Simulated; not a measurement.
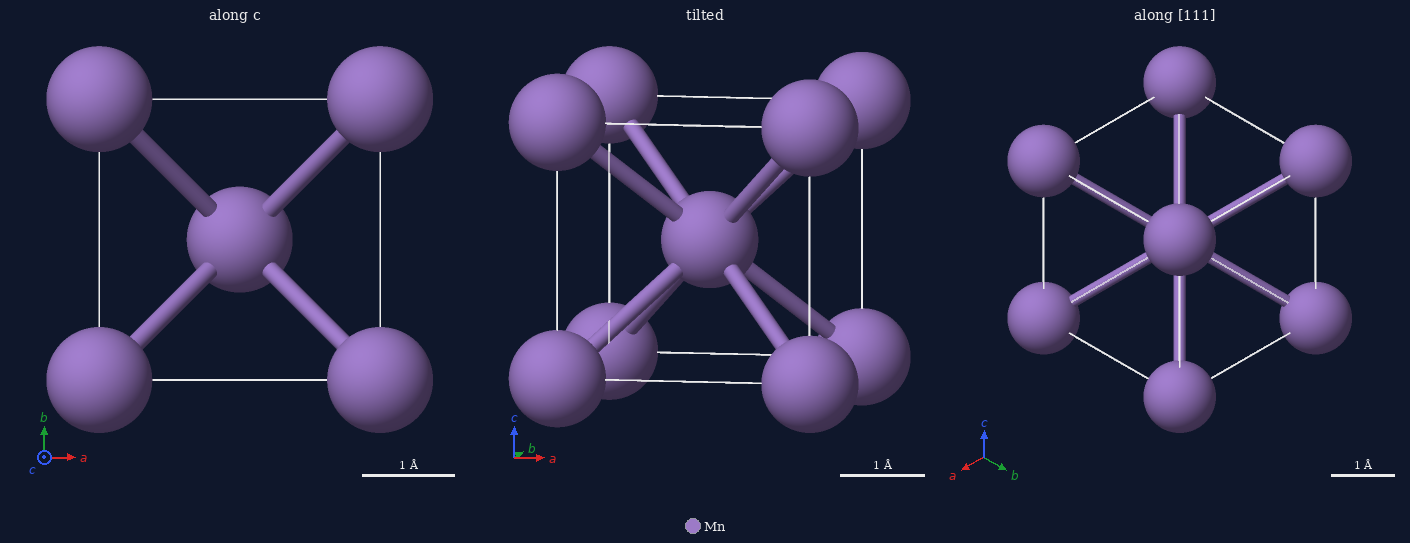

Drawn in the ball-and-stick manner and seen along the c axis, slightly off an axis and along [111]. Lines trace the edges of the conventional unit cell.

The lattice constants are a = 3.08 Å, b = 3.08 Å, c = 3.08 Å, α = 90.00°, β = 90.00°, γ = 90.00°.

### How many atoms does the cell contain?

2 (manganese), counting shared atoms by their share.

### Which Bravais lattice does it have?

Body-centred cubic.

### Which of the 230 space groups is it?

Im-3m (No. 229), with Mn on 2a.

### To which structure type does it belong?

Body-centred cubic (W type).

### What is the coordination of Mn?

Each Mn has eight Mn in a cubic arrangement at about 2.7 Å.

### Describe the bonded network.

The bonds build a three-dimensional framework.

Starting structure: a measured structure from the Crystallography Open Database. Earlier steps of the study may have refined or changed the cell and positions. It was set up as input for a calculation with the program.

Cost: the run behind this lasted 7.7 s of wall time on 2 threads of Arm Neoverse V2, with a peak memory of 0.24 GiB. The command was `dft run input.yaml --threads 2 --pin off --max-ram 5120MiB --backend cpu --events-out ev --progress --plain --runs-dir out`. The host was shared, and the program was a development build.
